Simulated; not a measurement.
# Run report: Ti₁₂Cl, single-point calculation (part 3 of 4)

Ti₁₂Cl (slab, 13 atoms in the cell); DFT PBE, scalar-relativistic, plane waves, PAW, PAW set soft_1, spin-polarised; cutoff 420 eV, 5×6×1 k-mesh, Gaussian smearing of 0.1 eV, collinear spins. The structure derives from a Materials Project entry.

Geometry of the input (Å; fractional positions):
```
5.6639  0.0000  0.0000
0.0000  4.5793  0.0000
0.0000  0.0000  23.5507
Ti 0.2500  0.0000  0.1698
Ti 0.7500  0.0000  0.1698
Ti 0.0000  0.5000  0.2260
Ti 0.5000  0.5000  0.2260
Ti 0.2500  0.0000  0.2821
Ti 0.7500  0.0000  0.2821
Ti 0.2500  0.5000  0.3395
Ti 0.7500  0.5000  0.3395
Ti 0.0000  0.0000  0.3940
Ti 0.5000  0.0000  0.3940
Ti 0.2500  0.5000  0.4480
Ti 0.7500  0.5000  0.4480
Cl 0.3750  0.7500  0.5656
```

Log, continued
```
SCF iter  36: F=—  HF=-31069.873538 eV  |F-HF|=—  |Δ(HF+E_count)|=   6.18e-5  Δρ=5.42e-5 (↑5.42e-5 ↓5.09e-5)  dr2=9.16e-6  dr2_m=1.48e-5  M=0.098 μB ∫|m|=0.678 μB  β_m=0.78  ethr=1.00e-12  p=-0.528 e·Å  D=-1.56e-1 V/Å  ΔV_dip=3.69 eV  dr2_dipole=2.28e-6  V_vac-E_F(+/−)=7.08/3.39 eV  ⟨swp⟩=11.2  Hψ=15641  notcnv=0  defer=116
SCF iter  37: F=—  HF=-31069.873582 eV  |F-HF|=—  |Δ(HF+E_count)|=   4.43e-5  Δρ=4.36e-5 (↑4.32e-5 ↓4.36e-5)  dr2=5.13e-6  dr2_m=1.02e-5  M=0.097 μB ∫|m|=0.725 μB  β_m=0.89  ethr=1.00e-12  p=-0.528 e·Å  D=-1.56e-1 V/Å  ΔV_dip=3.68 eV  dr2_dipole=1.54e-6  V_vac-E_F(+/−)=7.08/3.39 eV  ⟨swp⟩=11.1  Hψ=15566  notcnv=0  defer=116
SCF iter  38: F=—  HF=-31069.873617 eV  |F-HF|=—  |Δ(HF+E_count)|=   3.56e-5  Δρ=3.49e-5 (↑3.49e-5 ↓2.95e-5)  dr2=3.37e-6  dr2_m=5.35e-6  M=0.103 μB ∫|m|=0.782 μB  β_m=0.27  ethr=1.00e-12  p=-0.528 e·Å  D=-1.56e-1 V/Å  ΔV_dip=3.69 eV  dr2_dipole=1.12e-7  V_vac-E_F(+/−)=7.08/3.39 eV  ⟨swp⟩=11.1  Hψ=15624  notcnv=0  defer=116
SCF iter  39: F=—  HF=-31069.873637 eV  |F-HF|=—  |Δ(HF+E_count)|=   1.98e-5  Δρ=2.10e-5 (↑2.10e-5 ↓2.03e-5)  dr2=6.42e-7  dr2_m=2.27e-6  M=0.113 μB ∫|m|=0.833 μB  β_m=0.24  ethr=1.00e-12  p=-0.528 e·Å  D=-1.56e-1 V/Å  ΔV_dip=3.69 eV  dr2_dipole=1.59e-8  V_vac-E_F(+/−)=7.08/3.39 eV  ⟨swp⟩=10.9  Hψ=15542  notcnv=0  defer=116
SCF iter  40: F=—  HF=-31069.873628 eV  |F-HF|=—  |Δ(HF+E_count)|=   8.99e-6  Δρ=3.32e-5 (↑3.32e-5 ↓3.31e-5)  dr2=3.91e-6  dr2_m=5.82e-6  M=0.121 μB ∫|m|=0.956 μB  β_m=0.74  ethr=1.00e-12  p=-0.528 e·Å  D=-1.56e-1 V/Å  ΔV_dip=3.69 eV  dr2_dipole=1.04e-6  V_vac-E_F(+/−)=7.08/3.39 eV  ⟨swp⟩=12.3  Hψ=16622  notcnv=0  defer=116  recentre
SCF iter  41: F=—  HF=-31069.873644 eV  |F-HF|=—  |Δ(HF+E_count)|=   1.61e-5  Δρ=1.38e-5 (↑1.29e-5 ↓1.38e-5)  dr2=3.97e-7  dr2_m=9.47e-7  M=0.112 μB ∫|m|=0.858 μB  β_m=0.87  ethr=1.00e-12  p=-0.528 e·Å  D=-1.56e-1 V/Å  ΔV_dip=3.69 eV  dr2_dipole=5.20e-8  V_vac-E_F(+/−)=7.08/3.39 eV  ⟨swp⟩=11.7  Hψ=15622  notcnv=0  defer=116
SCF iter  42: F=—  HF=-31069.873648 eV  |F-HF|=—  |Δ(HF+E_count)|=   3.34e-6  Δρ=9.96e-6 (↑9.96e-6 ↓9.87e-6)  dr2=7.84e-7  dr2_m=4.28e-7  M=0.114 μB ∫|m|=0.875 μB  β_m=0.93  ethr=1.00e-12  p=-0.528 e·Å  D=-1.56e-1 V/Å  ΔV_dip=3.69 eV  dr2_dipole=1.15e-9  V_vac-E_F(+/−)=7.08/3.39 eV  ⟨swp⟩=9.2  Hψ=12554  notcnv=0  defer=116
SCF iter  43: F=—  HF=-31069.873649 eV  |F-HF|=—  |Δ(HF+E_count)|=   1.70e-6  Δρ=7.15e-6 (↑7.15e-6 ↓7.05e-6)  dr2=6.59e-7  dr2_m=1.95e-7  M=0.115 μB ∫|m|=0.889 μB  β_m=0.97  ethr=1.00e-12  p=-0.528 e·Å  D=-1.56e-1 V/Å  ΔV_dip=3.69 eV  dr2_dipole=8.65e-9  V_vac-E_F(+/−)=7.08/3.39 eV  ⟨swp⟩=8.8  Hψ=12269  notcnv=0  defer=116
SCF iter  44: F=—  HF=-31069.873650 eV  |F-HF|=—  |Δ(HF+E_count)|=   2.90e-7  Δρ=6.81e-6 (↑6.81e-6 ↓6.17e-6)  dr2=1.68e-7  dr2_m=2.15e-7  M=0.117 μB ∫|m|=0.905 μB  β_m=0.98  ethr=1.00e-12  p=-0.528 e·Å  D=-1.56e-1 V/Å  ΔV_dip=3.69 eV  dr2_dipole=1.83e-8  V_vac-E_F(+/−)=7.08/3.39 eV  ⟨swp⟩=9.3  Hψ=12609  notcnv=0  defer=116
SCF iter  45: F=—  HF=-31069.873650 eV  |F-HF|=—  |Δ(HF+E_count)|=   3.95e-7  Δρ=5.06e-6 (↑4.18e-6 ↓5.06e-6)  dr2=9.83e-8  dr2_m=1.05e-7  M=0.116 μB ∫|m|=0.898 μB  β_m=0.99  ethr=1.00e-12  p=-0.528 e·Å  D=-1.56e-1 V/Å  ΔV_dip=3.69 eV  dr2_dipole=3.01e-11  V_vac-E_F(+/−)=7.08/3.39 eV  ⟨swp⟩=8.2  Hψ=11056  notcnv=0  defer=116
SCF iter  46: F=—  HF=-31069.873650 eV  |F-HF|=—  |Δ(HF+E_count)|=   2.30e-7  Δρ=3.78e-6 (↑3.78e-6 ↓3.03e-6)  dr2=6.02e-8  dr2_m=5.64e-8  M=0.114 μB ∫|m|=0.893 μB  β_m=1.00  ethr=1.00e-12  p=-0.528 e·Å  D=-1.56e-1 V/Å  ΔV_dip=3.69 eV  dr2_dipole=3.65e-9  V_vac-E_F(+/−)=7.08/3.39 eV  ⟨swp⟩=8.2  Hψ=11427  notcnv=0  defer=116
SCF iter  47: F=—  HF=-31069.873650 eV  |F-HF|=—  |Δ(HF+E_count)|=   9.37e-8  Δρ=2.73e-6 (↑2.57e-6 ↓2.73e-6)  dr2=2.62e-8  dr2_m=3.39e-8  M=0.114 μB ∫|m|=0.898 μB  β_m=1.00  ethr=1.00e-12  p=-0.528 e·Å  D=-1.56e-1 V/Å  ΔV_dip=3.69 eV  dr2_dipole=8.64e-12  V_vac-E_F(+/−)=7.08/3.39 eV  ⟨swp⟩=6.9  Hψ=10215  notcnv=0  defer=116
SCF iter  48: F=—  HF=-31069.873650 eV  |F-HF|=—  |Δ(HF+E_count)|=   2.85e-8  Δρ=2.28e-6 (↑2.26e-6 ↓2.28e-6)  dr2=1.56e-8  dr2_m=2.61e-8  M=0.114 μB ∫|m|=0.899 μB  β_m=1.00  ethr=1.00e-12  p=-0.528 e·Å  D=-1.56e-1 V/Å  ΔV_dip=3.69 eV  dr2_dipole=1.64e-12  V_vac-E_F(+/−)=7.08/3.39 eV  ⟨swp⟩=5.7  Hψ=8279  notcnv=0  defer=116
SCF iter  49: F=—  HF=-31069.873651 eV  |F-HF|=—  |Δ(HF+E_count)|=   5.50e-8  Δρ=1.60e-6 (↑1.60e-6 ↓1.46e-6)  dr2=1.29e-8  dr2_m=1.06e-8  M=0.113 μB ∫|m|=0.899 μB  β_m=1.00  ethr=1.00e-12  p=-0.528 e·Å  D=-1.56e-1 V/Å  ΔV_dip=3.69 eV  dr2_dipole=1.45e-9  V_vac-E_F(+/−)=7.08/3.39 eV  ⟨swp⟩=5.8  Hψ=8189  notcnv=0  defer=116
SCF iter  50: F=—  HF=-31069.873651 eV  |F-HF|=—  |Δ(HF+E_count)|=   2.88e-8  Δρ=1.33e-6 (↑1.33e-6 ↓1.17e-6)  dr2=1.64e-8  dr2_m=5.70e-9  M=0.113 μB ∫|m|=0.900 μB  β_m=1.00  ethr=1.00e-12  p=-0.528 e·Å  D=-1.56e-1 V/Å  ΔV_dip=3.69 eV  dr2_dipole=3.02e-10  V_vac-E_F(+/−)=7.08/3.39 eV  ⟨swp⟩=5.7  Hψ=8077  notcnv=0  defer=116
SCF iter  51: F=—  HF=-31069.873651 eV  |F-HF|=—  |Δ(HF+E_count)|=   1.10e-8  Δρ=1.08e-6 (↑9.74e-7 ↓1.08e-6)  dr2=7.83e-9  dr2_m=4.59e-9  M=0.113 μB ∫|m|=0.900 μB  β_m=1.00  ethr=1.00e-12  p=-0.528 e·Å  D=-1.56e-1 V/Å  ΔV_dip=3.69 eV  dr2_dipole=5.21e-11  V_vac-E_F(+/−)=7.08/3.39 eV  ⟨swp⟩=4.9  Hψ=7199  notcnv=0  defer=116
SCF iter  52: F=—  HF=-31069.873651 eV  |F-HF|=—  |Δ(HF+E_count)|=   9.70e-9  Δρ=9.12e-7 (↑9.12e-7 ↓8.49e-7)  dr2=4.44e-9  dr2_m=3.63e-9  M=0.113 μB ∫|m|=0.900 μB  β_m=1.00  ethr=1.00e-12  p=-0.528 e·Å  D=-1.56e-1 V/Å  ΔV_dip=3.69 eV  dr2_dipole=1.76e-11  V_vac-E_F(+/−)=7.08/3.39 eV  ⟨swp⟩=4.3  Hψ=6899  notcnv=0  defer=116
SCF iter  53: F=—  HF=-31069.873651 eV  |F-HF|=—  |Δ(HF+E_count)|=   7.69e-9  Δρ=7.29e-7 (↑6.55e-7 ↓7.29e-7)  dr2=3.00e-9  dr2_m=2.30e-9  M=0.113 μB ∫|m|=0.900 μB  β_m=1.00  ethr=1.00e-12  p=-0.528 e·Å  D=-1.56e-1 V/Å  ΔV_dip=3.69 eV  dr2_dipole=3.06e-13  V_vac-E_F(+/−)=7.08/3.39 eV  ⟨swp⟩=4.4  Hψ=7015  notcnv=0  defer=116
SCF iter  54: F=-31069.873651 eV  HF=-31069.873651 eV  |F-HF|=1.84e-8  |Δ(HF+E_count)|=   9.92e-9  Δρ=6.84e-7 (↑5.30e-7 ↓6.84e-7)  dr2=1.84e-8  dr2_m=2.28e-10  M=0.113 μB ∫|m|=0.901 μB  ethr=1.00e-12  p=-0.528 e·Å  D=-1.56e-1 V/Å  ΔV_dip=3.69 eV  dr2_dipole=2.45e-9  V_vac-E_F(+/−)=7.08/3.39 eV  ⟨swp⟩=19.1  Hψ=16424  notcnv=0
SCF 1 converged in 54 iterations: F = -31069.873651 eV  dr2 = 1.84e-8
  greatest PAW one-centre occupation: 0.999 electrons in one spin orbital (limit 2), on the Ti atom at site 3 (counted from 0), in its partial waves of l = 0
```

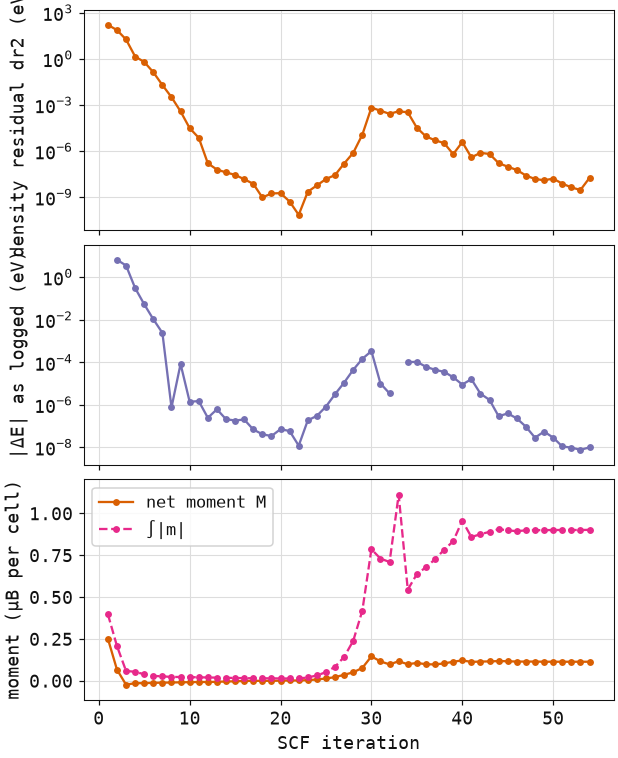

**Figure 1.** Convergence of the self-consistent field: density residual dr2, size of the energy change and magnetic moment against the SCF iteration. The residual falls unevenly and jumps up by a factor of two or more 9 times on the way down. The net moment goes from 0.3 to 0.1 μB per cell.

```
at 11 of the mixer's solves, the last at iteration 32, it left a direction of its history that read negative out of its fit and stepped the other way along it
SCF converged after 54 iterations
Magnetization: 0.1134 μB (75.5567 up, 75.4433 down)
Absolute magnetization: 0.9203 μB (∫|ρ↑−ρ↓|, with the PAW one-centre terms)
Spin contamination: 0.1179 ħ² per cell (⟨S²⟩ above its minimum at these occupations)
Per-site moments (μB) at R_I (Å): [(0.0343160903850603, 1.090603560991614), (-0.013495868033664723, 1.090603560991614), (-0.006892492740571345, 1.168188773895), (-0.006659555785736815, 1.168188773895), (0.01126404848530198, 1.090603560991614), (0.01173041940935707, 1.090603560991614), (-0.001233673786467259, 1.0541502954480428), (0.008942206077003835, 1.0541502954480428), (-0.01394141470750762, 1.168188773895), (-0.0034792361945748442, 1.168188773895), (-0.2109256703593805, 1.0541502954480428), (0.27444780616394426, 1.0541502954480428), (0.0038962714670852145, 1.2703932374217721)]
Free energy (F): -31069.873651 eV
Harris-Foulkes:  -31069.873651 eV  (|F-HF|=1.84e-8)
Internal energy: -31069.783406 eV  (E = F + TS)
E sigma→0 (E₀):  -31069.828528 eV
Entropy (-TS):   -0.090245 eV (-6.942 meV/atom)
Fermi energy:    1.444718 eV
Dipole field:    D = -0.156447 V/Å  (p = -0.528120 e·Å, saw-weighted, corrected)
Work function:   Φ+ = 7.0767 eV   Φ− = 3.3923 eV
Levels:          The Fermi level and band energies are counted from a zero that moves with the ramp; work functions are not
--- Per-component energies (eV) ---
  E_band       = -3620.541651
  E_kinetic    = 3514.023486
  E_local      = -135338.570280  (includes V_loc(G=0)·N_el)
  E_nonlocal   = 761.820317
  E_hartree    = 65703.624547
  E_xc         = -1490.736122
  E_vxc        = -1847.380709  (∫ρ·V_xc dr)
  E_paw        = -13166.700338  (= ΣΔE_a)
  E_vpaw       = -2092.180093  (= ΣTr[D̂ρ^β])
  E_aug_tail   = -0.000837  (compensation charges beyond the density's cutoff)
  E_efield     = 0.041312  (sawtooth field / dipole correction)
  E_vefield    = -25.493923  (∫n·V_field dr)
  E_ewald      = 48946.714510
  E_smearing   = -0.090245  (= −TS)
  E_closure    = 0.000000  (closes the sum)
  Σ components = -31069.873651   (vs F -31069.873651, Δ=0.00e0)
--- Forces (eV/Å), atoms counted from 1 ---
  atom   1  Ti     0.00439469    -0.00060502     0.39608161
  atom   2  Ti    -0.00337298    -0.00015811     0.39119736
  atom   3  Ti     0.00148572     0.00964157    -0.02757156
  atom   4  Ti    -0.00094991     0.01409254    -0.04084762
  atom   5  Ti     0.00921131    -0.02826406    -0.35678052
  atom   6  Ti    -0.00814356    -0.00899497    -0.39971410
  atom   7  Ti    -0.00868364    -0.01201080    -0.07428877
  atom   8  Ti     0.00711120    -0.02154562     0.04599680
  atom   9  Ti    -0.03912433     0.00203602    -0.17262098
  atom  10  Ti     0.01677970     0.03089572    -0.12806733
  atom  11  Ti     0.23354531     0.59341223     1.72322755
  atom  12  Ti    -0.17041190     0.15764914     0.79440307
  atom  13  Cl    -0.04184041    -0.73614873    -2.15107736
  max |Σ_I F_I| component: 6.18e-5 eV/Å
--- Band table (eV; the first three rows and the last of 32) ---
  k-point 0 ↑: bands = ["-55.5881", "-55.5034", "-55.4394", "-55.3626", "-55.3403", "-55.3116", "-55.2942", "-55.2350", "-55.1164", "-55.0672", "-54.9976", "-54.9447", "-32.0922", "-32.0029", "-31.9738", "-31.9413", "-31.8822", "-31.8585", "-31.8543", "-31.8452", "-31.7609", "-31.7404", "-31.6924", "-31.6872", "-31.6851", "-31.6655", "-31.6326", "-31.5981", "-31.5698", "-31.5680", "-31.5590", "-31.5358", "-31.4917", "-31.4813", "-31.4711", "-31.4286", "-31.4237", "-31.3857", "-31.3356", "-31.2914", "-31.2734", "-31.2518", "-31.1712", "-31.1337", "-31.1026", "-31.0975", "-31.0481", "-31.0378", "-11.6358", "-4.1063", "-2.8458", "-1.3191", "-0.8793", "-0.8164", "-0.7494", "-0.6508", "-0.4341", "-0.3938", "-0.3320", "-0.0695", "-0.0608", "0.0266", "0.1280", "0.1692", "0.2107", "0.4103", "0.6445", "0.6604", "0.7204", "0.7620", "0.7818", "0.8227", "0.8781", "1.1534", "1.2830", "1.4471", "1.5374", "1.6092", "1.6667", "1.7615", "1.7989", "1.9930", "2.1499", "2.1676", "2.1991", "2.2798", "2.5245", "2.5720", "2.6223", "2.7965", "2.9571", "2.9904"]
  k-point 1 ↑: bands = ["-55.5875", "-55.5019", "-55.4393", "-55.3633", "-55.3379", "-55.3116", "-55.2963", "-55.2350", "-55.1113", "-55.0610", "-55.0044", "-54.9511", "-32.0965", "-32.0135", "-31.9722", "-31.9465", "-31.8813", "-31.8657", "-31.8452", "-31.8272", "-31.7939", "-31.7402", "-31.7344", "-31.7203", "-31.6607", "-31.6447", "-31.6113", "-31.5822", "-31.5719", "-31.5612", "-31.5392", "-31.5261", "-31.4906", "-31.4805", "-31.4435", "-31.4254", "-31.4200", "-31.4029", "-31.3383", "-31.2986", "-31.2775", "-31.2720", "-31.1706", "-31.1234", "-31.1076", "-31.0974", "-31.0581", "-31.0319", "-11.6303", "-3.8764", "-2.6671", "-1.2582", "-0.9168", "-0.9139", "-0.7371", "-0.5395", "-0.4492", "-0.3736", "-0.2387", "-0.1748", "-0.1168", "0.0007", "0.0719", "0.1900", "0.2952", "0.3146", "0.6005", "0.7047", "0.7195", "0.7885", "0.8058", "0.8782", "1.0501", "1.1188", "1.2558", "1.4486", "1.6228", "1.7693", "1.7930", "1.8106", "1.8363", "1.9755", "2.1371", "2.1532", "2.2492", "2.4517", "2.5234", "2.7159", "2.7506", "2.7982", "2.8288", "2.8880"]
```

Timing: the PBE single point behind this (13 atoms in its input) took 4.4 min on 2 threads of AMD EPYC 9R45 (Zen 5), with a peak memory of 1.9 GiB. Launch command: `dft run input.yaml --threads 2 --pin off --max-ram 6144MiB --backend cpu --events-out ev --progress --plain --runs-dir out`. The host was shared with other jobs. The program was a development build.
